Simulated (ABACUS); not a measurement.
Electronic-structure run of BN (part 2 of 2)

BN (2 atoms in the cell); Kohn-Sham DFT of a periodic cell, SCAN, SG15 ONCV 1.2 PBE, no spin polarisation (ABACUS 3.10.1); cutoff 1319.75 eV, 8×8×8 k-mesh, fermi-dirac of 0.05 eV. The structure derives from a Materials Project entry.

Geometry of the input (Å; fractional positions):
```
0.0000  1.8130  1.8130
1.8130  0.0000  1.8130
1.8130  1.8130  0.0000
N  0.2500  0.2500  0.2500
B  0.0000  0.0000  0.0000
```

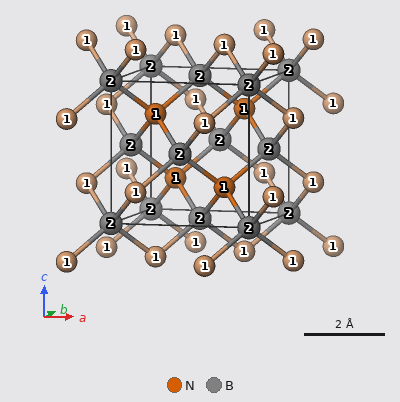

*The structure as given in the input (ball-and-stick view of the cell 4 times as large as that of the calculation, set on its symmetry axes, seen slightly off an axis; neighbours outside the cell are drawn fainter; atoms are numbered from 1 in the order of the input).*

## Output, continued
```
 PARALLEL PW FOR WAVE FUNCTIONS
     PROC   COLUMNS(POT)             PW
        1             50            460
        2             50            460
        3             49            457
        4             50            460
 --------------- sum -------------------
        4            199           1837

 SETUP NONLOCAL PSEUDOPOTENTIALS IN PLANE WAVE BASIS
 N non-local projectors:
 projector 1 L=0
 projector 2 L=0
 projector 3 L=1
 projector 4 L=1
 B non-local projectors:
 projector 1 L=0
 projector 2 L=0
 projector 3 L=1
 projector 4 L=1
      TOTAL NUMBER OF NONLOCAL PROJECTORS = 16

 Init Non-Local PseudoPotential table :
 Init Non-Local-Pseudopotential done.

                                     npwx = 330

 -------------------------------------------
 SELF-CONSISTENT
 -------------------------------------------
                                 init_chg = atomic

 PW ALGORITHM --------------- ION=   1  ELEC=   1--------------------------------

 Density error is 0.200508578197
                          Error Threshold = 0.01
----------------------------------------------------------
     Energy           Rydberg                 eV
----------------------------------------------------------
 E_KohnSham     -25.6780861732       -349.3682856911
 E_Harris       -24.5214445216       -333.6313686844
 E_Fermi        1.0159402495         13.8225762204
----------------------------------------------------------

 PW ALGORITHM --------------- ION=   1  ELEC=   2--------------------------------

 Density error is 0.0371336039297
                          Error Threshold = 0.00250635722747
----------------------------------------------------------
     Energy           Rydberg                 eV
----------------------------------------------------------
 E_KohnSham     -25.7318730626       -350.1000938641
 E_Harris       -26.0384170945       -354.2708393864
 E_Fermi        0.9203619226         12.5221663695
----------------------------------------------------------

 PW ALGORITHM --------------- ION=   1  ELEC=   3--------------------------------

 Density error is 0.00190400477479
                          Error Threshold = 0.000464170049121
----------------------------------------------------------
     Energy           Rydberg                 eV
----------------------------------------------------------
 E_KohnSham     -25.7393176495       -350.2013826651
 E_Harris       -25.6633644626       -349.1679865427
 E_Fermi        1.0625389108         14.4565835334
----------------------------------------------------------

 PW ALGORITHM --------------- ION=   1  ELEC=   4--------------------------------

 Density error is 2.04563432981e-05
                          Error Threshold = 2.38000596849e-05
----------------------------------------------------------
     Energy           Rydberg                 eV
----------------------------------------------------------
 E_KohnSham     -25.7395246851       -350.2041995284
 E_Harris       -25.7346458935       -350.1378201636
 E_Fermi        1.0697991272         14.5553638449
----------------------------------------------------------

 PW ALGORITHM --------------- ION=   1  ELEC=   5--------------------------------

 Density error is 7.62293934878e-07
                          Error Threshold = 2.55704291226e-07
----------------------------------------------------------
     Energy           Rydberg                 eV
----------------------------------------------------------
 E_KohnSham     -25.7395313162       -350.2042897502
 E_Harris       -25.7399131379       -350.2094847007
 E_Fermi        1.0699141225         14.5569284361
----------------------------------------------------------

 PW ALGORITHM --------------- ION=   1  ELEC=   6--------------------------------

 Density error is 1.32384992007e-08
                          Error Threshold = 9.52867418597e-09
----------------------------------------------------------
     Energy           Rydberg                 eV
----------------------------------------------------------
 E_KohnSham     -25.7395315687       -350.2042931858
 E_Harris       -25.7397356675       -350.2070700914
 E_Fermi        1.0699999581         14.5580962899
----------------------------------------------------------

 PW ALGORITHM --------------- ION=   1  ELEC=   7--------------------------------

 Density error is 1.50236928331e-09
                          Error Threshold = 1.65481240009e-10
----------------------------------------------------------
     Energy           Rydberg                 eV
----------------------------------------------------------
 E_KohnSham     -25.7395315757       -350.2042932798
 E_KS(sigma->0) -25.7395315757       -350.2042932798
 E_Harris       -25.7394506336       -350.2031920061
 E_band         1.4939265063         20.3259128788
 E_one_elec     4.3248292886         58.8423212023
 E_Hartree      3.6449704035         49.5923665296
 E_xc           -7.4484684825        -101.3416127361
 E_Ewald        -26.2608627853       -357.2973682757
 E_entropy(-TS) -0.0000000000        -0.0000000000
 E_descf        0.0000000000         0.0000000000
 E_exx          0.0000000000         0.0000000000
 E_Fermi        1.0699853867         14.5578980355
----------------------------------------------------------

 charge density convergence is achieved
 final etot is -350.20429328 eV
 EFERMI = 14.557898035 eV
The vacuum level is 9.3088248962 eV

 STATE ENERGY(eV) AND OCCUPATIONS    NSPIN == 1
 1/29 kpoint (Cartesian) = 0.0000 0.0000 0.0000 (325 pws)
       1       -10.5040     0.00390625
       2        10.8482     0.00390625
       3        10.8482     0.00390625
       4        10.8482     0.00390625
       5        20.2958    5.66151e-53
       6        20.2958    5.66151e-53
       7        20.2958    5.66151e-53
       8        21.4264    8.56865e-63
       9        36.5462        0.00000
      10        39.9827        0.00000
      11        39.9827        0.00000
      12        40.6452        0.00000
      13        40.6452        0.00000
      14        40.6452        0.00000

 2/29 kpoint (Cartesian) = 0.034473 0.034473 0.034473 (325 pws)
       1       -10.1161      0.0312500
       2        8.86869      0.0312500
       3        10.4540      0.0312500
       4        10.4540      0.0312500
       5        20.5724    1.79373e-54
       6        20.8915    3.03302e-57
       7        20.8915    3.03302e-57
       8        22.8008    7.91001e-74
       9        36.2295        0.00000
      10        36.7637        0.00000
      11        36.7637        0.00000
      12        40.0335        0.00000
      13        45.6050        0.00000
      14        45.6050        0.00000

 3/29 kpoint (Cartesian) = 0.068946 0.068946 0.068946 (325 pws)
       1       -8.99486      0.0312500
       2        5.10163      0.0312500
       3        9.67504      0.0312500
       4        9.67504      0.0312500
       5        20.9111    2.05085e-57
       6        21.8879    6.71949e-66
       7        21.8879    6.71949e-66
       8        25.1329        0.00000
       9        35.4185        0.00000
      10        35.6862        0.00000
      11        35.6862        0.00000
      12        39.9959        0.00000
      13        51.9041        0.00000
      14        51.9041        0.00000

 4/29 kpoint (Cartesian) = 0.10342 0.10342 0.10342 (318 pws)
       1       -7.36326      0.0312500
       2        1.54546      0.0312500
       3        9.05114      0.0312500
       4        9.05114      0.0312500
       5        21.1864    8.32093e-60
       6        22.2754    2.89451e-69
       7        22.2754    2.89451e-69
       8        26.6494        0.00000
       9        35.2146        0.00000
      10        37.3096        0.00000
      11        37.3096        0.00000
      12        39.6022        0.00000
      13        50.5890        0.00000
      14        50.5890        0.00000

 5/29 kpoint (Cartesian) = 0.13789 0.13789 0.13789 (316 pws)
       1       -6.28545      0.0156250
       2      -0.213464      0.0156250
       3        8.82389      0.0156250
       4        8.82389      0.0156250
       5        21.2885    5.40141e-61
       6        22.2827    1.24958e-69
       7        22.2827    1.24958e-69
       8        27.1262        0.00000
       9        35.4808        0.00000
      10        38.9819        0.00000
      11        39.1978        0.00000
      12        39.1978        0.00000
      13        47.5713        0.00000
      14        47.5713        0.00000

 6/29 kpoint (Cartesian) = 0.0000 0.0000 0.068946 (323 pws)
       1       -9.98728      0.0234375
       2        9.48347      0.0234375
       3        9.70068      0.0234375
       4        9.70068      0.0234375
       5        19.5699    6.85275e-46
       6        21.8993    4.01425e-66
       7        21.8993    4.01425e-66
       8        22.7094    3.69073e-73
       9        32.8256        0.00000
      10        37.8279        0.00000
      11        40.7241        0.00000
      12        42.0226        0.00000
      13        42.0226        0.00000
      14        45.2043        0.00000

[... levels at 23 further k points ...]

------------------------------------------------------------------------------------------
 TOTAL-FORCE (eV/Angstrom)
------------------------------------------------------------------------------------------
                        N1         0.0000000000         0.0000000000         0.0000000000
                        B1         0.0000000000         0.0000000000         0.0000000000
------------------------------------------------------------------------------------------

----------------------------------------------------------------
 TOTAL-STRESS (KBAR)
----------------------------------------------------------------
       -54.7655657821        -0.0000000000         0.0000000000
         0.0000000000       -54.7655657821         0.0000000000
         0.0000000000         0.0000000000       -54.7655657821
----------------------------------------------------------------
 TOTAL-PRESSURE: -54.765566 KBAR

 --------------------------------------------
 !FINAL_ETOT_IS -350.2042932798391348 eV
 --------------------------------------------
```

## Standard output
```
ABACUS v3.10.1

               Atomic-orbital Based Ab-initio Computation at UStc

 dft_functional readin is: scan
 dft_functional in pseudopot file is: PBE
 Please make sure this is what you need
 dft_functional readin is: scan
 dft_functional in pseudopot file is: PBE
 Please make sure this is what you need
 UNIFORM GRID DIM        : 32 * 32 * 32
 UNIFORM GRID DIM(BIG)   : 32 * 32 * 32
 ---------------------------------------------------------
 Self-consistent calculations for electrons
 ---------------------------------------------------------
 SPIN    KPOINTS         PROCESSORS  THREADS
 1       29              4           4
 ---------------------------------------------------------
 Use plane wave basis
 ---------------------------------------------------------
 ELEMENT NATOM       XC
 N       1
 B       1
 ---------------------------------------------------------
 Initial plane wave basis and FFT box
 ---------------------------------------------------------
 -------------------------------------------
 SELF-CONSISTENT :
 -------------------------------------------
 START CHARGE      : atomic
 ITER       ETOT/eV          EDIFF/eV         DRHO         DKIN
 DA1     -3.49368286e+02   0.00000000e+00   2.0051e-01   2.3049e-01
 DA2     -3.50100094e+02  -7.31808173e-01   3.7134e-02   1.6075e-01
 DA3     -3.50201383e+02  -1.01288801e-01   1.9040e-03   1.0655e-02
 DA4     -3.50204200e+02  -2.81686327e-03   2.0456e-05   1.5475e-03
 DA5     -3.50204290e+02  -9.02218710e-05   7.6229e-07   4.0795e-04
 DA6     -3.50204293e+02  -3.43551755e-06   1.3238e-08   3.2190e-05
 DA7     -3.50204293e+02  -9.40875362e-08   1.5024e-09   5.7403e-05
----------------------------------------------------------------
 TOTAL-STRESS (KBAR)
----------------------------------------------------------------
       -54.7655657821        -0.0000000000         0.0000000000
         0.0000000000       -54.7655657821         0.0000000000
         0.0000000000         0.0000000000       -54.7655657821
----------------------------------------------------------------
 TOTAL-PRESSURE: -54.765566 KBAR
```

## Results in brief

- outcome: converged
- space group (tolerance 0.01 Å): F-43m (216)
- electrons treated: 8
- free energy: −350.2043 eV
- Fermi energy of the self-consistent step: 14.558 eV
- gap on the k-point mesh: 4.94 eV
- pressure: −5.48 GPa
- largest force (length of the vector): under 0.001 eV/Å

## Remarks

The cell is under a tension of 5.5 GPa at this level, so it is not at its volume of zero pressure.

Hardware used: 4 MPI ranks of Intel Xeon Platinum 8488C (Sapphire Rapids). The host was shared with other jobs.
